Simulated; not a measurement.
# Single-point calculation of C$_{4}$H

The run: single-point calculation of C$_{4}$H (slab, 10 atoms in the cell). Method and program: DFT PBE+D3(BJ), scalar-relativistic, plane waves, PAW, PAW set soft_1, no spin polarisation.

The structure derives from an entry of the Crystallography Open Database. Figures and captions count atoms from 1; the log counts them from 0 in places.

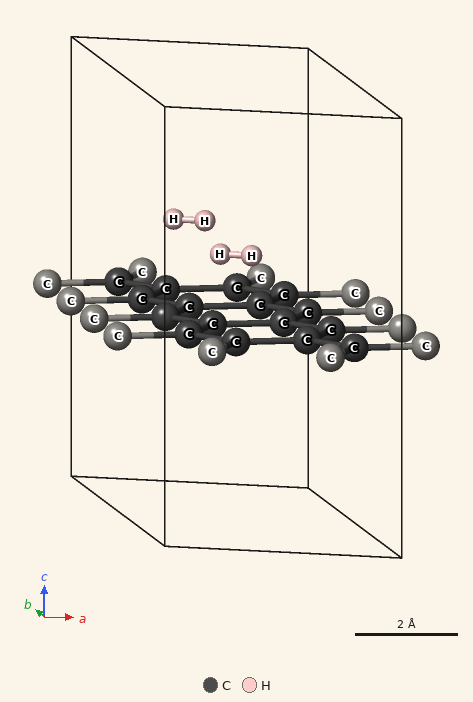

Figure 1. The structure (ball-and-stick view of the 1 × 2 repeat of the cell, with the vacuum cut short, seen slightly off an axis; neighbours outside the cell are drawn fainter). An atom can appear more than once, as a periodic image. Near neighbours in the periodic cell (some may lie outside the picture): C has 3 C at 1.42 Å; H has 1 H at 0.65 Å.

**Results in brief**

```tsv
quantity	value
outcome	converged
electrons treated	34
free energy	−2038.2396 eV
vacuum level above the Fermi level, top face	4.53 eV
vacuum level above the Fermi level, bottom face	4.36 eV
Fermi energy	−2.202 eV
gap on the k-point mesh	0.24 eV
vacuum level above the Fermi level (upper face)	4.53 eV
largest force (length of the vector)	4.982 eV/Å
hardware	1 thread of Arm Neoverse V1, 24 GiB of memory available, shared host
wall time	18 s
peak memory	0.47 GiB
```

**Remarks**

The program warns: the exchange-correlation potential is rough where the density is thin.

**Input**
```yaml
crystal:
  lattice:
    - [4.9313048819, 0.0, 0.0]
    - [-2.4656524409, 4.2706353015, 0.0]
    - [0.0, 0.0, 18.0000331942]
  atoms:
    - { symbol: C, position: [0.3333333333, 0.1666666667, 0.2222236565] }
    - { symbol: C, position: [0.3333333333, 0.6666666667, 0.2222236565] }
    - { symbol: C, position: [0.8333333333, 0.1666666667, 0.2222236565] }
    - { symbol: C, position: [0.8333333333, 0.6666666667, 0.2222236565] }
    - { symbol: C, position: [0.1666666667, 0.3333333333, 0.2222218124] }
    - { symbol: C, position: [0.1666666667, 0.8333333333, 0.2222218124] }
    - { symbol: C, position: [0.6666666667, 0.3333333333, 0.2222218124] }
    - { symbol: C, position: [0.6666666667, 0.8333333333, 0.2222218124] }
    - { symbol: H, position: [0.2674278564, 0.1666666667, 0.3183345904] }
    - { symbol: H, position: [0.3992388102, 0.1666666667, 0.3183345904] }
basis:
  ecutwfc: 420
kpoints:
  mp_grid: { grid: [6, 6, 1] }
hamiltonian:
  xc: pbe
  pseudopotentials: { kind: paw, paw: { folder: soft_1 } }
  dispersion: d3bj
scf:
  occupations: { method: gaussian, width: 0.1 }
output:
  forces: true
  eigenvalues: true
  write_density: true
  write_potential: true
  elf: true
  volumetric_format: npy
efield:
  axis: 3
  dipole_correction: true
  ramp_width: 0.04
```

Run as:
```bash
dft run input.yaml --threads 1 --pin off --max-ram 3072MiB --backend cpu --events-out ev --progress --plain --runs-dir out
```

**Output**
```
Engine: dft, aarch64-unknown-linux-gnu
Pseudopotentials: kind: paw
Pseudopotential: C, paw, valence charge 4, recommended cutoff 420 eV (normal), [file]
Pseudopotential: H, paw, valence charge 1, recommended cutoff 420 eV (normal), [file]
Functional definition: PBE
  parameter kappa = 0.804
  parameter beta = 0.06672455060314922
  exchange = pbe_x(kappa = kappa, mu = beta*pi^2/3)
  correlation = pbe_c(beta = beta)
Crystal: 10 atoms, lattice volume = 379.077 Å³
Basis set: ecut = 420 eV, 7375 PW (Γ), exchange–correlation on 72×72×250 points (8 copies of the dense FFT grid, shifted against one another)
Bands: 27, of which v1, the nominal top of the filled ones, is band 17 counted from 1 (16 counted from 0)
Symmetry: 2 space group operations
Space group: Cm (ITA 8), of the structure as read, at distance tolerance 7.2e-5 Å
k-points: 13 of 36 (time reversal used)
Non-local potential: C, projectors of the file, l = 0: 2, l = 1: 2, l = 2: 1
Non-local potential: H, projectors of the file, l = 0: 2, l = 1: 1
PAW form: soft (Blöchl's): semilocal exchange-correlation on the pseudo side does not see the compensation charge
PAW one-centre angular grid: C, 110 points (default); XC on 64 Gauss nodes
PAW one-centre angular grid: H, 110 points (default); XC on 64 Gauss nodes
Initial wavefunctions: pseudopotential atomic-orbital guess
Functional: x = pbe(κ = 0.804, μ = 0.2195149727645171), c = pbe(β = 0.06672455060314922)
SCF iter   1: F=—  HF=-2043.418536 eV  |F-HF|=—  |Δ(HF+E_count)|=         —  Δρ=6.20e-2  dr2=1.23e1  ethr=3.10e-3  p=-0.000 e·Å  D=-2.13e-6 V/Å  ΔV_dip=0.00 eV  dr2_dipole=2.18e-4  V_vac-E_F(+/−)=8.30/8.30 eV  ⟨swp⟩=9.6  Hψ=2154  notcnv=0  defer=19
efield: sawtooth ramp at fractional position 0.7503 (placed from the atoms, in the widest stretch of the axis that holds none; the zero of the levels goes with the place), width 0.0400; the density the first Hamiltonian is built on has a dipole p = -0.000 e·Å; the dipole correction subtracts the counter field D = -2.13e-6 V/Å, which shifts the + side's vacuum level by +0.00 eV against the − side's; the planar-averaged density in the ramp window peaks in size at 1.5e-6 e/Å³
preconditioner: auto → Resta (q_TF=auto, 1.825 Å⁻¹)  ε∞=1.5  [insulator: Δε(μ)=0.278 eV  Ē_g=16.294 eV  σ=0.100 eV  W_gap=0.95  n_scr=52 (ndim 8)  ℏωp=11.1 eV  f_vac=0.718  D(μ)=0.18/eV (n_scr^D=0)  ε∞_Penn≈1.5  vacuum switching on, ρ_ref=1.9e-2 e/Å³]
SCF iter   2: F=—  HF=-2038.884899 eV  |F-HF|=—  |Δ(HF+E_count)|=    4.53e0  Δρ=2.52e-2  dr2=1.76e0  ethr=3.10e-3  p=-0.012 e·Å  D=-5.51e-3 V/Å  ΔV_dip=0.10 eV  dr2_dipole=1.77e-6  V_vac-E_F(+/−)=5.81/5.71 eV  ⟨swp⟩=3.2  Hψ=818  notcnv=0  defer=56
preconditioner: auto → LDOS  [insulator: Δε(μ)=0.203 eV  Ē_g=15.183 eV  σ=0.100 eV  W_gap=0.85  n_scr=52 (ndim 8)  ℏωp=11.1 eV  f_vac=0.734  D(μ)=0.45/eV (n_scr^D=2)  ε∞_Penn≈1.5  β→1.0]
SCF iter   3: F=—  HF=-2038.251785 eV  |F-HF|=—  |Δ(HF+E_count)|=   6.33e-1  Δρ=3.40e-3  dr2=4.25e-2  ethr=3.10e-3  p=-0.002 e·Å  D=-1.11e-3 V/Å  ΔV_dip=0.02 eV  dr2_dipole=8.25e-4  V_vac-E_F(+/−)=4.43/4.41 eV  ⟨swp⟩=4.5  Hψ=854  notcnv=0  defer=49
SCF iter   4: F=—  HF=-2038.244599 eV  |F-HF|=—  |Δ(HF+E_count)|=   7.19e-3  Δρ=2.06e-3  dr2=1.86e-2  ethr=1.25e-4  p=-0.036 e·Å  D=-1.72e-2 V/Å  ΔV_dip=0.31 eV  dr2_dipole=7.18e-4  V_vac-E_F(+/−)=4.59/4.28 eV  ⟨swp⟩=2.6  Hψ=705  notcnv=0  defer=47
SCF iter   5: F=—  HF=-2038.240298 eV  |F-HF|=—  |Δ(HF+E_count)|=   4.30e-3  Δρ=7.28e-4  dr2=2.27e-3  ethr=5.47e-5  p=-0.024 e·Å  D=-1.17e-2 V/Å  ΔV_dip=0.21 eV  dr2_dipole=6.17e-5  V_vac-E_F(+/−)=4.55/4.34 eV  ⟨swp⟩=2.8  Hψ=574  notcnv=0  defer=47
SCF iter   6: F=—  HF=-2038.239764 eV  |F-HF|=—  |Δ(HF+E_count)|=   5.34e-4  Δρ=1.64e-4  dr2=1.11e-4  ethr=6.67e-6  p=-0.021 e·Å  D=-1.01e-2 V/Å  ΔV_dip=0.18 eV  dr2_dipole=4.57e-6  V_vac-E_F(+/−)=4.54/4.36 eV  ⟨swp⟩=3.2  Hψ=627  notcnv=0  defer=47
SCF iter   7: F=—  HF=-2038.239737 eV  |F-HF|=—  |Δ(HF+E_count)|=   2.72e-5  Δρ=2.15e-5  dr2=1.45e-6  ethr=3.27e-7  p=-0.020 e·Å  D=-9.51e-3 V/Å  ΔV_dip=0.17 eV  dr2_dipole=6.98e-8  V_vac-E_F(+/−)=4.53/4.36 eV  ⟨swp⟩=2.5  Hψ=518  notcnv=0  defer=44
SCF iter   8: F=—  HF=-2038.239641 eV  |F-HF|=—  |Δ(HF+E_count)|=   9.58e-5  Δρ=3.83e-6  dr2=4.46e-8  ethr=2.94e-10  p=-0.020 e·Å  D=-9.41e-3 V/Å  ΔV_dip=0.17 eV  dr2_dipole=8.02e-11  V_vac-E_F(+/−)=4.53/4.36 eV  ⟨swp⟩=23.1  Hψ=4078  notcnv=0
SCF iter   9: F=-2038.239641 eV  HF=-2038.239641 eV  |F-HF|=6.13e-10  |Δ(HF+E_count)|=   4.15e-8  Δρ=1.12e-6  dr2=7.99e-9  ethr=1.31e-10  p=-0.020 e·Å  D=-9.41e-3 V/Å  ΔV_dip=0.17 eV  dr2_dipole=5.20e-10  V_vac-E_F(+/−)=4.53/4.36 eV  ⟨swp⟩=11.2  Hψ=2571  notcnv=0
SCF 1 converged in 9 iterations: F = -2038.239641 eV  dr2 = 7.99e-9
  greatest PAW one-centre occupation: 0.679 electrons in one spin orbital (limit 2), on the C atom at site 0 (counted from 0), in its partial waves of l = 0
```

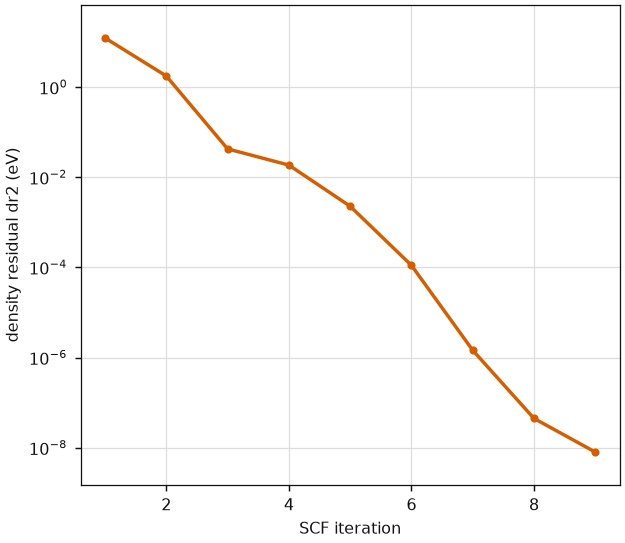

Figure 2. Convergence of the self-consistent field: density residual dr2 against the SCF iteration. The residual falls at every step.

```
WARN: The output density's exchange-correlation potential varies sharply where the density is thin. Do not read a vacuum level from v_tot or v_xc, or from such a field of the output density. On a cell that repeats whose density bears no net charge and no dipole along the vacuum's axis use v_es (v_loc + v_h of the components); under efield.dipole_correction with no amplitude use v_es + v_field, which holds any external_charges[].barrier, or the levels of the report's work_function block, which leave it out; under a non-zero efield.amplitude the vacuum is tilted and has no level; on a cell that repeats and bears such a dipole with no correction it is tilted too, and efield.dipole_correction with no amplitude gives each side of its ramp a level where efield: is served; in a cell that repeats whose density bears a net charge (total_charge, or a fill off its count) it is curved and has none; of a slab under crystal.periodic whose density bears no net charge use v_es, which has a level on each side, short of where the two are joined; of another it falls or rises all the way out and has none; of a slab beside external_charges read slab_vacuum_level instead, which it has where they leave it neutral. The grid or the basis barely resolves most such structure, and the values can differ between equally converged runs; as a rule a tighter scf.convergence.dr2_threshold does not remove it. Where the density itself ripples (under the LDA too) a higher basis.ecutwfc lessens it. The files hold the spikes' plane waves up to the density's cutoff. Files: v_tot_of_output_density and the like, and their columns of v_z.tsv (output.write_potential); v_xc_of_output_density and the like, and their columns of v_comp_z.tsv (output.write_potential_components). Measured: with its Gaussian average of σ = 0.25 Å subtracted twice, the exchange-correlation potential is over 0.1 eV at 83 of the grid points where the equally averaged density (valence and model cores) is under 1e-3 e/Å³, and 0.304 eV at the most among them, at an averaged density of 1.5e-7 e/Å³. The input density's (outcome.potential() and, of a run that writes arrays, v_tot and v_xc) is over 0.1 eV, so measured, at 31 points of its own thin density, 0.224 eV at the most. See output.write_potential in the manual, Limitations
SCF converged after 9 iterations
Free energy (F): -2038.239641 eV
Harris-Foulkes:  -2038.239641 eV  (|F-HF|=6.13e-10)
Internal energy: -2038.238136 eV  (E = F + TS)
E sigma→0 (E₀):  -2038.238889 eV
Entropy (-TS):   -0.001505 eV (-0.151 meV/atom)
Fermi energy:    -2.201537 eV
Dipole field:    D = -0.009391 V/Å  (p = -0.019674 e·Å, saw-weighted, corrected)
Work function:   Φ+ = 4.5331 eV   Φ− = 4.3642 eV
Levels:          The Fermi level and band energies are counted from a zero that moves with the ramp; work functions are not
--- Per-component energies (eV) ---
  E_band       = -382.968471
  E_kinetic    = 741.164733
  E_local      = -12513.601012  (includes V_loc(G=0)·N_el)
  E_nonlocal   = 189.517892
  E_hartree    = 5876.272516
  E_xc         = -394.923578
  E_vxc        = -487.459357  (∫ρ·V_xc dr)
  E_paw        = -802.500998  (= ΣΔE_a)
  E_vpaw       = -64.889298  (= ΣTr[D̂ρ^β])
  E_aug_tail   = -0.002474  (compensation charges beyond the density's cutoff)
  E_efield     = 0.000092  (sawtooth field / dipole correction)
  E_vefield    = -0.243518  (∫n·V_field dr)
  E_ewald      = 4866.668216
  E_disp       = -0.833523  (pairwise vdW)
  E_smearing   = -0.001505  (= −TS)
  E_closure    = -0.000000  (closes the sum)
  Σ components = -2038.239641   (vs F -2038.239641, Δ=0.00e0)
--- Forces (eV/Å), atoms counted from 1 ---
  atom   1  C     -0.00000000    -0.05288011    -2.33547980
  atom   2  C     -0.09094447    -0.04419344     0.02793621
  atom   3  C      0.00000000     0.08265153     0.02609856
  atom   4  C      0.09094447    -0.04419344     0.02793621
  atom   5  C     -0.26444956     0.18828366    -0.82755501
  atom   6  C     -0.00000000    -0.31449863    -0.83765832
  atom   7  C      0.26444956     0.18828366    -0.82755501
  atom   8  C     -0.00000000    -0.00910192     0.20395202
  atom   9  H     -4.43468736     0.00282410     2.27102697
  atom  10  H      4.43468736     0.00282410     2.27102697
  max |Σ_I F_I| component: 2.71e-4 eV/Å
--- Band table (eV; the first three rows and the last of 13) ---
  k-point 0: bands = ["-21.8557", "-16.7892", "-16.5304", "-16.5272", "-15.5522", "-15.5466", "-15.5265", "-11.1368", "-8.7245", "-8.7116", "-8.6630", "-8.0189", "-5.3081", "-5.3016", "-4.6654", "-4.6361", "-3.9245", "-0.8306", "-0.6746", "-0.5503", "1.5733", "2.0017", "2.6116", "3.6613", "4.3216", "5.0847", "5.0895"]
  k-point 1: bands = ["-21.6920", "-17.8827", "-17.0482", "-16.9410", "-14.9150", "-14.8676", "-14.0421", "-11.0209", "-9.2004", "-9.1717", "-8.5377", "-8.0343", "-5.9523", "-5.6473", "-5.2672", "-4.7844", "-4.0815", "-0.5284", "-0.3303", "0.4291", "1.7768", "2.1902", "2.8088", "3.8672", "4.4528", "5.1665", "5.6475"]
  k-point 2: bands = ["-21.2036", "-19.2673", "-17.4612", "-17.3631", "-13.7642", "-13.6932", "-11.9648", "-10.7788", "-10.3165", "-10.2888", "-8.1113", "-8.0637", "-7.5783", "-6.4418", "-6.2728", "-4.9900", "-4.2140", "0.0948", "0.2144", "2.2535", "2.5394", "2.7801", "3.4025", "4.3592", "4.6890", "5.1743", "5.1856"]
  k-point 12: bands = ["-20.7192", "-19.7444", "-18.7854", "-16.1434", "-14.2719", "-11.9654", "-11.8364", "-10.9059", "-10.4670", "-9.7371", "-8.7118", "-8.2215", "-8.0519", "-7.3226", "-6.8589", "-5.4670", "-3.3991", "-0.9687", "2.0105", "2.4439", "3.2712", "3.4832", "3.9479", "4.2213", "4.6679", "4.8552", "5.2494"]
```

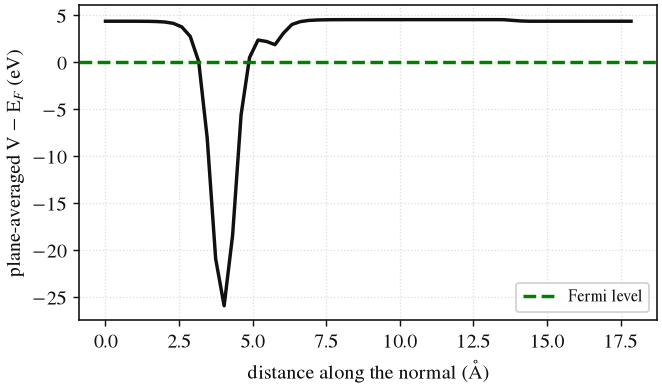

Figure 3. Plane average of the electrostatic potential energy of an electron across the cell, from the Fermi level. The vacuum level lies 4.53 eV above the Fermi level on the upper side and 4.36 eV on the lower.

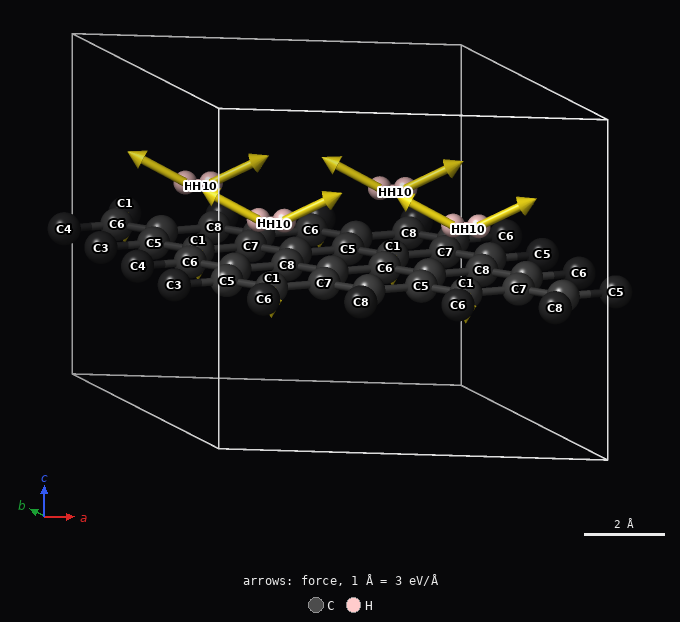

Figure 4. Forces on the atoms as yellow arrows (ball-and-stick view of the 2 × 2 repeat of the cell, with the vacuum cut short, seen slightly off an axis; neighbours outside the cell are drawn fainter; atoms are numbered from 1 in the order of the input); the smallest are left out. The largest act on H9, H10 (4.98 eV/Å); C1 (2.34 eV/Å). The geometry is not a stationary point of this energy.

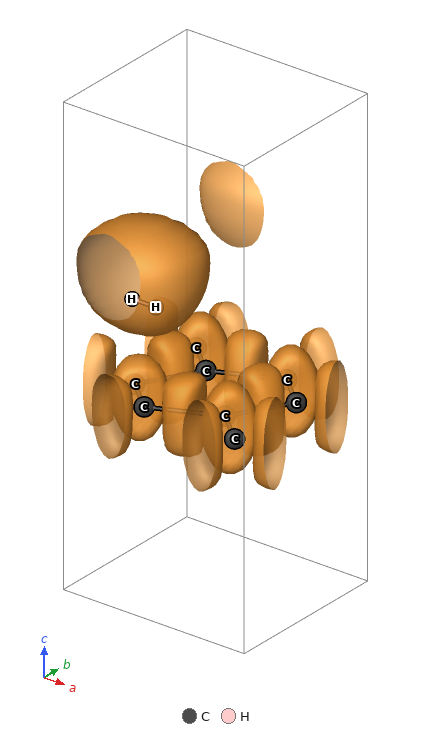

Figure 5. Isosurface of the ELF at 0.75 (orange), seen slightly off an axis. Core shells and regions of very low density are left out. Sticks mark near contacts. The ELF exceeds this value in twelve regions between bonded C–C atoms (shared pairs) and one joined region spread over several atoms (H), counted in one cell of 10 atoms. C–C (1.42 Å): the ELF peaks at about 0.95 between the atoms, which marks localised, shared-pair bonding. In a PAW calculation such maps are meaningful between the atoms, not at the nuclei.

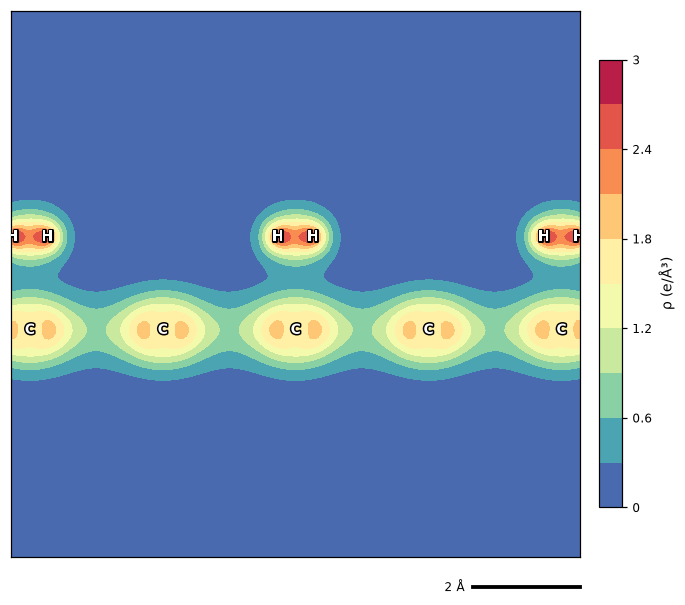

Figure 6. Valence electron density on the (010) plane of the calculation cell, a cut from vacuum to vacuum. H–H (0.65 Å): the density is about 2.3 e/Å³ at the midpoint. The density dies away to nearly zero in the vacuum.
